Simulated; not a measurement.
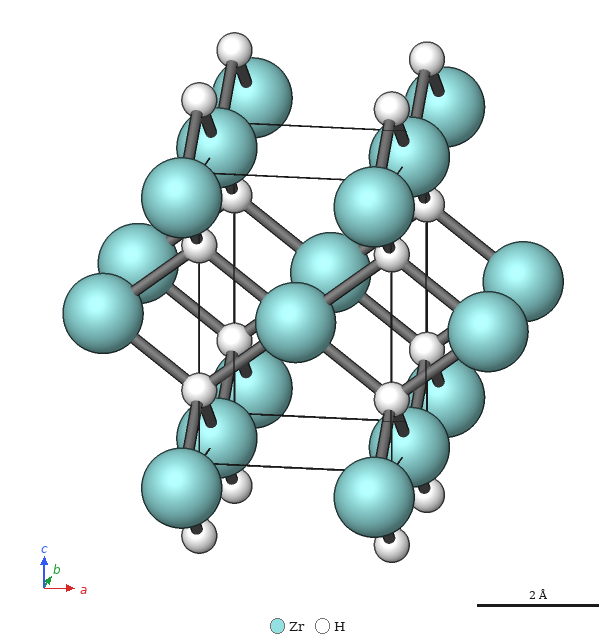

View slightly off an axis, drawn as a ball-and-stick model. One conventional unit cell is framed, with atoms on its boundary repeated. Outside the box, the atoms bonded to those within are drawn. Cell: a = 3.24 Å, b = 3.24 Å, c = 4.98 Å, α = 90.00°, β = 90.00°, γ = 90.00°.

The initial geometry was a structure as deposited in the Crystallography Open Database. Earlier steps of the study, as a rule a relaxation of our own, may have changed the cell and positions, so they can lie some per cent off the listed ones. It was run through an electronic-structure code as a DFT input.

Describe the arrangement of the atoms.

The formula is ZrH. Space group P4_2/mmc (No. 131), lattice primitive tetragonal. One cell contains 2 Zr, 2 H, 4 atoms in all. Each Zr has four H in a distorted square planar arrangement at about 2.0 Å. The neighbours of H are four Zr in a tetrahedral arrangement at about 2.0 Å. Some metal-metal contacts may not be counted. The bonds build a three-dimensional framework.

Electronic-structure method: unnamed code, DFT r2SCAN, scalar-relativistic, plane waves, PAW. Parameters: a kinetic-energy cutoff of 500 eV, k-point mesh 14×14×8, Gaussian smearing of 0.1 eV, no spin polarisation.

Predict the gap.

No gap: in this calculation bands cross the Fermi level.

What does a Bader analysis give?

Zr +0.90 e; H -0.89 e.

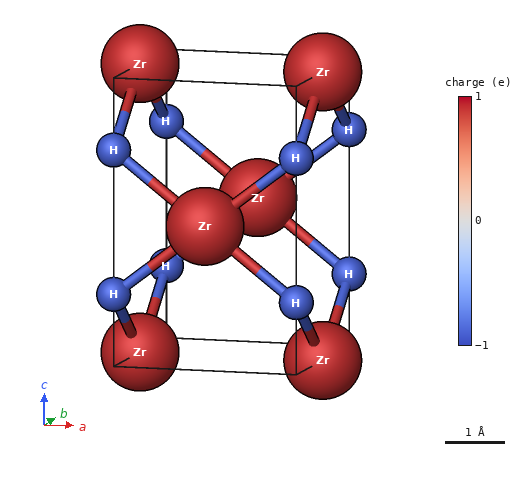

The atoms coloured by those charges. The run's cell of 4 atoms is drawn.

Does the calculation find this structure at rest?

Yes. All forces vanish to within 0.01 eV/Å. The pressure is 0.0 GPa, close to zero.

Timing: a run of the r2SCAN single point behind this (4 atoms in its input) took 93 s (wall time) on one thread of Arm Neoverse V1, with a peak memory of 0.7 GiB. The command was `dft run input.yaml --threads 1 --pin off --max-ram 2560MiB --backend cpu --events-out ev --progress --plain --runs-dir out`. The host was shared with other jobs. The program was a development build.
